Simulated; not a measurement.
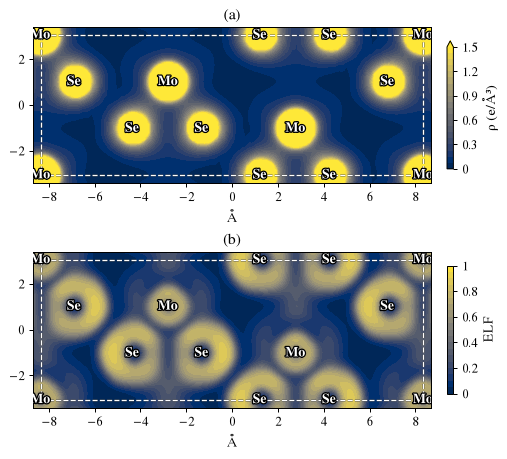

Figure. MoSe2. (a) valence pseudo-density; (b) ELF on the (110) plane of the conventional cell.

Space group R3m; not relaxed (largest force 0.7 eV/Å); computed pressure about −7 GPa in this cell; computed without spin polarisation; PAW files of the earlier set (soft_1).

All numbers below come from DFT PBEsol+D3(BJ), scalar-relativistic, plane waves, PAW.

In a PAW calculation such maps are meaningful between the atoms, not at the nuclei.

Q: What do the fields say about this system?

A: The section cuts through Mo and Se sites. Mo–Se (2.54 Å): ρ is about 0.53 e/Å³ halfway; the ELF is about 0.50 at the midpoint. Between the atoms the lowest density in this plane is 0.02 e/Å³. The features right at Mo lie inside the PAW spheres, where the map follows smoothed inner orbitals and isn't to be read closely.

Run time: the PBEsol+D3(BJ) single point behind this (3 atoms in its input) took 20 s of wall time on one thread of Intel Xeon 6975P-C (Granite Rapids), with a peak memory of 0.59 GiB. The host was shared with other jobs. The program was a development build.
